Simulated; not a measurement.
# Field-gradient calculation of MgIn2O4 (part 1 of 2)

- system: MgIn2O4 (Fd-3m, 14 atoms in the cell)
- method: DFT, PBE, plane waves, PAW, no spin polarisation

The structure derives from a Materials Project entry.

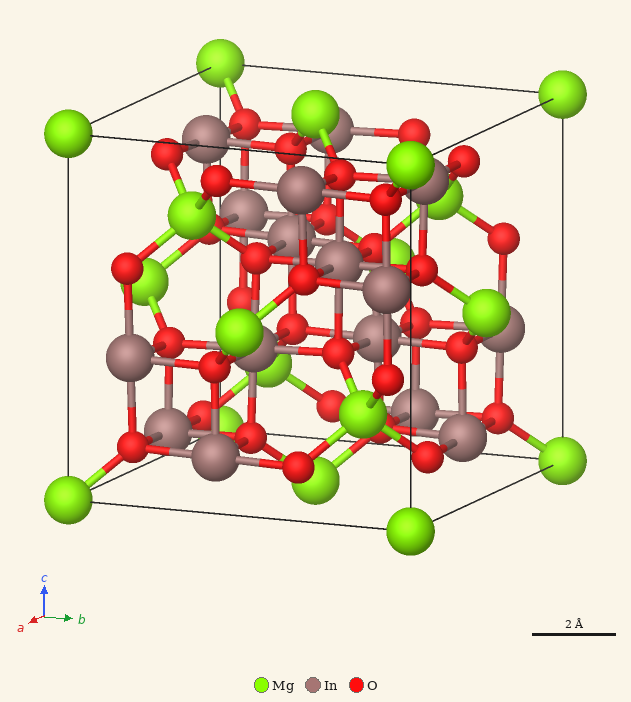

Fig. 1: The structure (ball-and-stick view of the cell 4 times as large as that of the calculation, set on its symmetry axes, seen slightly off an axis).

**Results in brief**

- outcome: converged
- space group (tolerance 0.01 Å): Fd-3m (227)
- electrons treated: 120
- free energy: −30784.6673 eV
- Fermi energy: 8.064 eV
- gap on the k-point mesh: 1.83 eV
- pressure: −0.48 GPa
- field gradient V_zz (10²¹ V/m²): Mg 0.0000, Mg 0.0000, In −1.54, In −1.54, In −1.54, In −1.54, O 0.70, O 0.70 (the first 8 of 14 sites)
- largest force (length of the vector): 0.026 eV/Å
- hardware: 1 thread of Arm Neoverse N1, 24 GiB of memory available, shared host
- wall time: 22 s
- peak memory: 0.51 GiB

Settings chosen away from the usual ones: scf.initial_density.chi_scale = 0.1, scf.lower_state_search = "off". Warnings of the run: the field gradients leave out spin–orbit coupling.

**Input**
```yaml
crystal:
  lattice:
    - [0.0, 4.529841, 4.529841]
    - [4.529841, 0.0, 4.529841]
    - [4.529841, 4.529841, 0.0]
  atoms:
    - { symbol: Mg, position: [0.25, 0.25, 0.25] }
    - { symbol: Mg, position: [0.0, 0.0, 0.0] }
    - { symbol: In, position: [0.125, 0.625, 0.625] }
    - { symbol: In, position: [0.625, 0.625, 0.625] }
    - { symbol: In, position: [0.625, 0.125, 0.625] }
    - { symbol: In, position: [0.625, 0.625, 0.125] }
    - { symbol: O, position: [0.869122, 0.869122, 0.869122] }
    - { symbol: O, position: [0.857366, 0.380878, 0.380878] }
    - { symbol: O, position: [0.380878, 0.380878, 0.857366] }
    - { symbol: O, position: [0.380878, 0.857366, 0.380878] }
    - { symbol: O, position: [0.869122, 0.869122, 0.392634] }
    - { symbol: O, position: [0.869122, 0.392634, 0.869122] }
    - { symbol: O, position: [0.380878, 0.380878, 0.380878] }
    - { symbol: O, position: [0.392634, 0.869122, 0.869122] }
kpoints:
  mp_grid: { grid: [4, 4, 4] }
scf:
  occupations: { method: fermi_dirac, width: 0.02 }
  initial_density: { chi_scale: 0.1 }
  lower_state_search: "off"
hamiltonian:
  xc: pbe
  pseudopotentials: { kind: paw }
output:
  forces: true
  stress: true
  populations: true
  efg:
    quadrupole_moments_barn: { Mg: 0.1994, In: 0.772, O: -0.02558 }
    contact_densities: true
  write_density: true
  write_potential: true
  elf: true
  volumetric_format: npy
```

Launch command:
```bash
dft run input.yaml --threads 1 --pin off --max-ram 2560MiB --backend cpu --events-out ev --progress --plain --runs-dir out
```

**What the program printed**
```
In: output.efg is read without spin–orbit coupling, which moves field gradients at and beside such atoms by some per cent and up to a factor of two; PAW files take it under magnetization.noncollinear and magnetization.spin_orbit
Engine: dft, aarch64-unknown-linux-gnu
Pseudopotentials: kind: paw
Pseudopotential: Mg, paw, valence charge 10, recommended cutoff 420 eV (normal), Mg.paw
Pseudopotential: In, paw, valence charge 13, recommended cutoff 420 eV (normal), In.paw
Pseudopotential: O, paw, valence charge 6, recommended cutoff 420 eV (normal), O.paw
Functional definition: PBE
  parameter kappa = 0.804
  parameter beta = 0.06672455060314922
  exchange = pbe_x(kappa = kappa, mu = beta*pi^2/3)
  correlation = pbe_c(beta = beta)
Crystal: 14 atoms, lattice volume = 185.900 Å³
Basis set: ecut = 420 eV, 3695 PW (Γ), exchange–correlation on 90×90×90 points (8 copies of the dense FFT grid, shifted against one another)
Bands: 74, of which v1, the nominal top of the filled ones, is band 60 counted from 1 (59 counted from 0)
Symmetry: 48 space group operations
Space group: Fd-3m (ITA 227), of the structure as read, at distance tolerance 5.7e-5 Å
k-points: 8 of 64
Non-local potential: Mg, projectors of the file, l = 0: 3, l = 1: 2, l = 2: 1
Non-local potential: In, projectors of the file, l = 0: 2, l = 1: 2, l = 2: 2, l = 3: 2
Non-local potential: O, projectors of the file, l = 0: 2, l = 1: 2, l = 2: 1
PAW form: soft (Blöchl's): semilocal exchange-correlation on the pseudo side does not see the compensation charge
PAW one-centre angular grid: Mg, 110 points (default); XC on 64 Gauss nodes
PAW one-centre angular grid: In, 590 points (default); XC on 64 Gauss nodes
PAW one-centre angular grid: O, 110 points (default); XC on 64 Gauss nodes
Initial density: superposition of atomic densities (chi_scale 0.1, normalization cell, long waves kept (reshape's long-wave potential 0.03 eV rms))
Initial wavefunctions: pseudopotential atomic-orbital guess
Functional: x = pbe(κ = 0.804, μ = 0.2195149727645171), c = pbe(β = 0.06672455060314922)
SCF iter   1: F=—  HF=-30786.157508 eV  |F-HF|=—  |Δ(HF+E_count)|=         —  Δρ=6.83e-2  dr2=6.11e0  ethr=3.10e-3  ⟨swp⟩=5.9  Hψ=2226  notcnv=0  defer=4
preconditioner: auto → Resta (q_TF=auto, 2.536 Å⁻¹)  ε∞=3.9  [insulator: Δε(μ)=1.915 eV  Ē_g=16.310 eV  σ=0.020 eV  W_gap=1.00  n_scr=58 (ndim 8)  ℏωp=27.8 eV  f_vac=0.000  D(μ)=0.00/eV (n_scr^D=0)  ε∞_Penn≈3.9]
SCF iter   2: F=—  HF=-30784.941026 eV  |F-HF|=—  |Δ(HF+E_count)|=    1.22e0  Δρ=3.39e-2  dr2=1.75e0  ethr=3.10e-3  ⟨swp⟩=2.1  Hψ=1066  notcnv=0  defer=57
SCF iter   3: F=—  HF=-30784.638098 eV  |F-HF|=—  |Δ(HF+E_count)|=   3.03e-1  Δρ=5.50e-3  dr2=7.47e-2  ethr=1.46e-3  ⟨swp⟩=2.1  Hψ=1009  notcnv=0  defer=57
SCF iter   4: F=—  HF=-30784.661971 eV  |F-HF|=—  |Δ(HF+E_count)|=   2.39e-2  Δρ=1.21e-3  dr2=3.84e-3  ethr=6.23e-5  ⟨swp⟩=2.1  Hψ=769  notcnv=0  defer=57
SCF iter   5: F=—  HF=-30784.666966 eV  |F-HF|=—  |Δ(HF+E_count)|=   4.99e-3  Δρ=2.34e-4  dr2=1.26e-4  ethr=3.20e-6  ⟨swp⟩=2.0  Hψ=976  notcnv=0  defer=57
SCF iter   6: F=—  HF=-30784.667195 eV  |F-HF|=—  |Δ(HF+E_count)|=   2.30e-4  Δρ=8.67e-5  dr2=7.42e-6  ethr=1.05e-7  ⟨swp⟩=2.0  Hψ=1054  notcnv=0  defer=57
SCF iter   7: F=—  HF=-30784.667255 eV  |F-HF|=—  |Δ(HF+E_count)|=   6.00e-5  Δρ=1.91e-5  dr2=6.35e-7  ethr=6.18e-9  ⟨swp⟩=2.0  Hψ=1036  notcnv=0  defer=57
SCF iter   8: F=-30784.667257 eV  HF=-30784.667257 eV  |F-HF|=5.26e-8  |Δ(HF+E_count)|=   1.81e-6  Δρ=4.47e-6  dr2=3.12e-8  ethr=8.33e-11  ⟨swp⟩=15.8  Hψ=4678  notcnv=0
SCF 1 converged in 8 iterations: F = -30784.667257 eV  dr2 = 3.12e-8
  Residual-converged pass: ⟨swp⟩=1.1  Hψ=625  notcnv=0  max |occ|·‖R‖ = 7.0e-9 eV (tolerance 1.0e-8 eV)  dr2=3.12e-8  dr2_onsite=1.79e-9  max |Δocc| = 0.0e0
  greatest PAW one-centre occupation: 1.000 electrons in one spin orbital (limit 2), on the Mg atom at site 1 (counted from 0), in its partial waves of l = 0
SCF converged after 8 iterations
Free energy (F): -30784.667257 eV
Harris-Foulkes:  -30784.667257 eV  (|F-HF|=5.26e-8)
Internal energy: -30784.667257 eV  (E = F + TS)
E sigma→0 (E₀):  -30784.667257 eV
Fermi energy:    8.064394 eV
--- Per-component energies (eV) ---
  E_band       = -744.832232
  E_kinetic    = 2533.124490
  E_local      = -10168.271765  (includes V_loc(G=0)·N_el)
  E_nonlocal   = 2059.227208
  E_hartree    = 3820.760619
  E_xc         = -1505.018991
  E_vxc        = -1221.014281  (∫ρ·V_xc dr)
  E_paw        = -18491.973005  (= ΣΔE_a)
  E_vpaw       = -1589.447162  (= ΣTr[D̂ρ^β])
  E_aug_tail   = 0.019340  (compensation charges beyond the density's cutoff)
  E_ewald      = -9032.535153
  E_smearing   = -0.000000  (= −TS)
  E_closure    = -0.000000  (closes the sum)
  Σ components = -30784.667257   (vs F -30784.667257, Δ=0.00e0)
--- Forces (eV/Å), atoms counted from 1 ---
  atom   1  Mg    -0.00000000    -0.00000000     0.00000000
  atom   2  Mg    -0.00000000     0.00000000     0.00000000
  atom   3  In     0.00000000    -0.00000000    -0.00000000
  atom   4  In     0.00000000     0.00000000    -0.00000000
  atom   5  In     0.00000000    -0.00000000    -0.00000000
  atom   6  In     0.00000000    -0.00000000     0.00000000
  atom   7  O     -0.01508584    -0.01508584    -0.01508584
  atom   8  O      0.01508584    -0.01508584    -0.01508584
  atom   9  O     -0.01508584    -0.01508584     0.01508584
  atom  10  O     -0.01508584     0.01508584    -0.01508584
  atom  11  O      0.01508584     0.01508584    -0.01508584
  atom  12  O      0.01508584    -0.01508584     0.01508584
  atom  13  O      0.01508584     0.01508584     0.01508584
  atom  14  O     -0.01508584     0.01508584     0.01508584
  max |Σ_I F_I| component: 2.78e-17 eV/Å
--- Stress (GPa, compression-positive) ---
       -0.480099       0.000000      -0.000000
        0.000000      -0.480099      -0.000000
        0.000000       0.000000      -0.480099
  P = ⅓ Tr σ = -0.4801 GPa (-4.801 kbar)
--- PAW observables at the nuclei: V_zz in 10²¹ V/m², potentials from the cell's mean, atoms counted from 1 ---
  atom   1  Mg V_zz =    +0.000000   η = 0.0000   by run symmetry: forbidden   C_q = +0.0000 MHz
            electrostatic potential = -1105.162377 V   contact ρ = 7796.516215 e/Å³
  atom   2  Mg V_zz =    +0.000000   η = 0.0000   by run symmetry: forbidden   C_q = +0.0000 MHz
            electrostatic potential = -1105.162377 V   contact ρ = 7796.516215 e/Å³
  atom   3  In V_zz =    -1.542843   η = 0.0000   by run symmetry: allowed   C_q = -28.8001 MHz
            electrostatic potential = -7938.805339 V   contact ρ = 1132929.417614 e/Å³
  atom   4  In V_zz =    -1.542843   η = 0.0000   by run symmetry: allowed   C_q = -28.8001 MHz
            electrostatic potential = -7938.805339 V   contact ρ = 1132929.417614 e/Å³
  atom   5  In V_zz =    -1.542843   η = 0.0000   by run symmetry: allowed   C_q = -28.8001 MHz
            electrostatic potential = -7938.805339 V   contact ρ = 1132929.417614 e/Å³
  atom   6  In V_zz =    -1.542843   η = 0.0000   by run symmetry: allowed   C_q = -28.8001 MHz
            electrostatic potential = -7938.805339 V   contact ρ = 1132929.417614 e/Å³
  atom   7  O  V_zz =    +0.697425   η = 0.0000   by run symmetry: allowed   C_q = -0.4314 MHz
            electrostatic potential = -624.883318 V   contact ρ = 2157.734674 e/Å³
  atom   8  O  V_zz =    +0.697425   η = 0.0000   by run symmetry: allowed   C_q = -0.4314 MHz
            electrostatic potential = -624.883318 V   contact ρ = 2157.734674 e/Å³
  atom   9  O  V_zz =    +0.697425   η = 0.0000   by run symmetry: allowed   C_q = -0.4314 MHz
            electrostatic potential = -624.883318 V   contact ρ = 2157.734674 e/Å³
  atom  10  O  V_zz =    +0.697425   η = 0.0000   by run symmetry: allowed   C_q = -0.4314 MHz
            electrostatic potential = -624.883318 V   contact ρ = 2157.734674 e/Å³
  atom  11  O  V_zz =    +0.697425   η = 0.0000   by run symmetry: allowed   C_q = -0.4314 MHz
            electrostatic potential = -624.883318 V   contact ρ = 2157.734674 e/Å³
  atom  12  O  V_zz =    +0.697425   η = 0.0000   by run symmetry: allowed   C_q = -0.4314 MHz
            electrostatic potential = -624.883318 V   contact ρ = 2157.734674 e/Å³
  atom  13  O  V_zz =    +0.697425   η = 0.0000   by run symmetry: allowed   C_q = -0.4314 MHz
            electrostatic potential = -624.883318 V   contact ρ = 2157.734674 e/Å³
  atom  14  O  V_zz =    +0.697425   η = 0.0000   by run symmetry: allowed   C_q = -0.4314 MHz
            electrostatic potential = -624.883318 V   contact ρ = 2157.734674 e/Å³
--- Band table (eV; the first three rows and the last of 8) ---
  k-point 0: bands = ["-65.7315", "-65.7315", "-32.4901", "-32.4901", "-32.4901", "-32.4895", "-32.4895", "-32.4895", "-10.0391", "-9.4587", "-9.4587", "-9.4587", "-9.0910", "-8.9585", "-8.9585", "-8.9585", "-5.3595", "-5.2305", "-5.2305", "-5.0224", "-5.0224", "-5.0224", "-4.9374", "-4.9374", "-4.9374", "-4.8251", "-4.8251", "-4.7776", "-4.7776", "-4.7776", "-4.5886", "-4.5886", "-4.5886", "-3.9652", "-3.9652", "-3.9652", "2.4750", "2.5752", "2.5752", "2.5752", "2.8249", "3.4465", "3.4465", "5.1262", "5.1262", "5.1262", "5.6210", "5.6210", "5.6210", "6.4462", "6.4462", "6.4462", "6.5547", "6.5547", "6.5547", "7.0651", "7.0651", "7.1302", "7.1302", "7.1302", "8.9621", "12.5569", "12.5569", "12.5569", "13.4879", "13.6184", "13.6184", "13.6184", "16.3328", "16.4938", "16.4938", "16.4938", "17.8361", "17.8361"]
```
